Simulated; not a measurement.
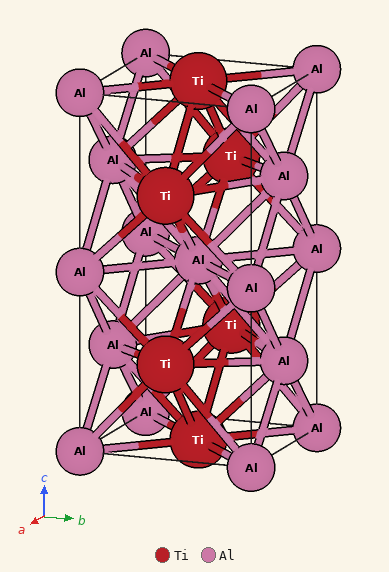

The crystal in a ball-and-stick representation, seen slightly off an axis. The conventional unit cell is drawn as a box. Cell: a = 3.90 Å, b = 4.02 Å, c = 8.07 Å, α = 90.00°, β = 90.00°, γ = 90.00°.

The starting point was a structure listed in the Materials Project. Earlier steps of the study, as a rule a relaxation of our own, may have changed the cell and positions, so they can lie some per cent off the listed ones. It was the input of a calculation with the program.

Summary of the structure:

The structure is one of Ti₃Al₅. It belongs to space group Pmmm (No. 47) and has a primitive orthorhombic lattice. The cell has 8 atoms, namely 3 Ti, 5 Al. Coordination numbers (contacts within bonding distance): Ti 12 and Al 12.

Theory: DFT r2SCAN, scalar-relativistic, plane waves, PAW. Numerical settings: E_cut = 500 eV, k-point mesh 10×10×6, Gaussian smearing of 0.1 eV, no spin polarisation.

Predict the gap.

No gap: in this calculation bands cross the Fermi level.

What does a Bader analysis give?

Ti +0.78 to +0.82 e; Al -0.55 to -0.33 e.

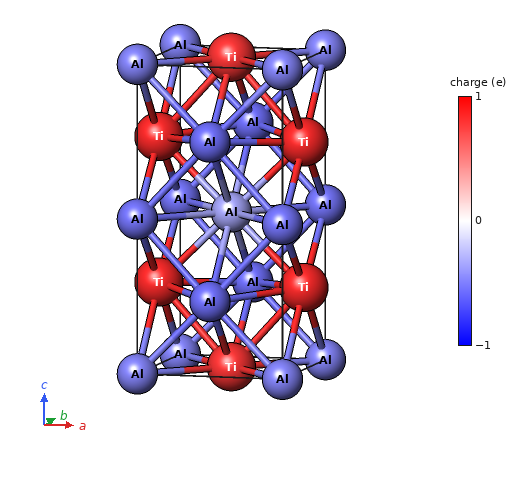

The atoms coloured by those charges. The run's cell of 8 atoms is drawn.

Do the forces and the stress vanish for this geometry?

Yes. All forces vanish to within 0.01 eV/Å. The pressure is 0.0 GPa, close to zero.

Run time: the r2SCAN single point behind this (8 atoms in its input) took 3.8 min of wall time on 2 threads of Intel Xeon Platinum 8259CL (Skylake/Cascade Lake), with a peak memory of 1.7 GiB. The command was `dft run input.yaml --threads 2 --pin off --max-ram 5120MiB --backend cpu --events-out ev --progress --plain --runs-dir out`. The host was shared, and the program was a development build.
